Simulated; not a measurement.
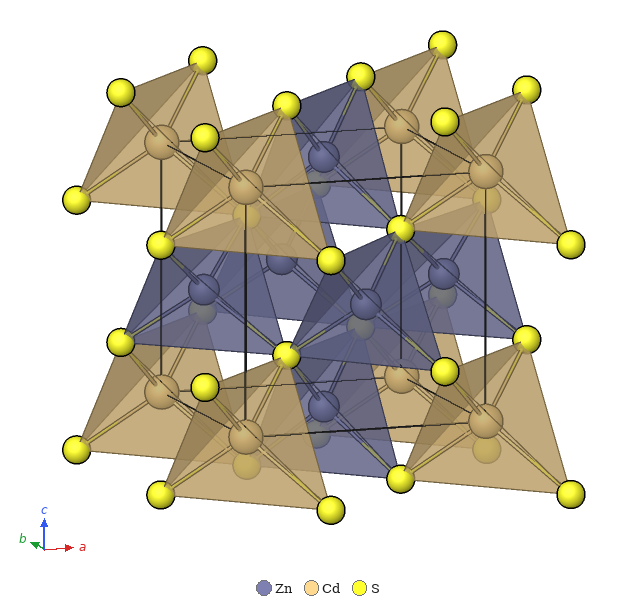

Crystal structure, polyhedral style, seen slightly off an axis. The lines enclose the conventional unit cell; boundary atoms appear with their images. A few atoms beyond the faces are included.

Zn₃CdS₄, space group P-43m (No. 215), a = 5.511 Å, b = 5.511 Å, c = 5.511 Å, α = 90.00°, β = 90.00°, γ = 90.00°. The model was built from a structure listed in the Materials Project. Earlier steps of the study, as a rule a relaxation of our own, may have changed the cell and positions, so they can lie some per cent off the listed ones. It was the input of a calculation with the program.

This one geometry was computed with an electronic-structure code (DFT, plane waves, PAW) at five levels of theory: PBE with spin-orbit coupling, PBE0, r2SCAN, PBE and HSE06. It was relaxed beforehand with r2SCAN.

Which level gives the highest pressure at this volume, and what does that say about its equilibrium volume?

Highest: PBE with spin-orbit coupling (1.9 GPa) and PBE (2.0 GPa), which points to the largest equilibrium volume. Lowest, with the smallest volume: r2SCAN (0.0 GPa). Levels within 0.5 GPa of each other can't be told apart.

How does the band gap change with the level of theory?

PBE with spin-orbit coupling: a gap of 1.76 eV, direct; PBE: a gap of 1.78 eV, direct; r2SCAN: a gap of 2.30 eV, direct; HSE06: a gap of 2.94 eV, direct; PBE0: a gap of 3.59 eV, direct.

Collect the results in a table.

| level | cutoff (eV) | k-mesh of the run's cell | gap (eV) | pressure (GPa) |
| --- | --- | --- | --- | --- |
| PBE with spin-orbit coupling | 420 | 6×6×6 | 1.76 | 1.9 |
| PBE0 | 420 | 4×4×4 | 3.59 | 0.9 |
| r2SCAN | 500 | 6×6×6 | 2.30 | 0.0 |
| PBE | 420 | 6×6×6 | 1.78 | 2.0 |
| HSE06 | 420 | 4×4×4 | 2.94 | 1.1 |

Gaps are taken on the k-mesh, the band path or extra points of each run.

Timing: 5 timed runs behind this (inputs of 8 atoms) took 9.6 to 84 s of wall time each (median 36 s), on 4 threads of Arm Neoverse V2. Of these: PBE band structure, 9.6 s; r2SCAN single point, 10 s; HSE06 single point, 81 s; PBE0 single point, 84 s. Launch command: `dft run input.yaml --threads 4 --pin off --max-ram 5529MiB --backend cpu --events-out ev --progress --plain --runs-dir out`. The times give a sense of scale, and aren't a controlled comparison. The hosts were shared, and the program was a development build.
